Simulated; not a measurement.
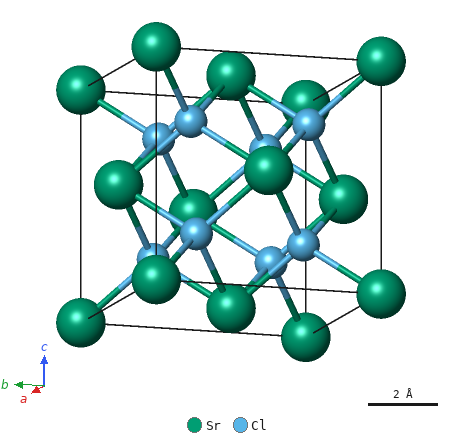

View from a general direction, drawn as a ball-and-stick model. The parallelepiped is the drawn cell (a repeat of the simulation cell).

SrCl₂, a = 6.97 Å, b = 6.97 Å, c = 6.97 Å, α = 90.00°, β = 90.00°, γ = 90.00°.

Method used: DFT PBEsol, scalar-relativistic, plane waves, PAW. It ran with wavefunction cutoff 420 eV, k-points about 0.26 Å⁻¹ apart, Gaussian smearing of 0.05 eV, no spin polarisation.

**Metal or not?**

An insulator at this level, with a gap of 5.11 eV on the k-mesh (the true edges may lie between mesh points, so the gap can be somewhat smaller).

**Would the cell expand or shrink if it could?**

The computed pressure is -0.8 GPa (stretched: it would shrink).

Its origin is a structure as deposited in the Crystallography Open Database. The cell was then strained or its atoms displaced on purpose. The program was used for an electronic-structure calculation on it.

Run time: the PBEsol single point behind this (3 atoms in its input) needed 8.4 s of wall time on 2 threads (processor not recorded). Launch command: `dft run input.yaml --threads 2 --pin off --max-ram 2560MiB --backend cpu --events-out ev --progress --plain --runs-dir out`. The program was a development build.
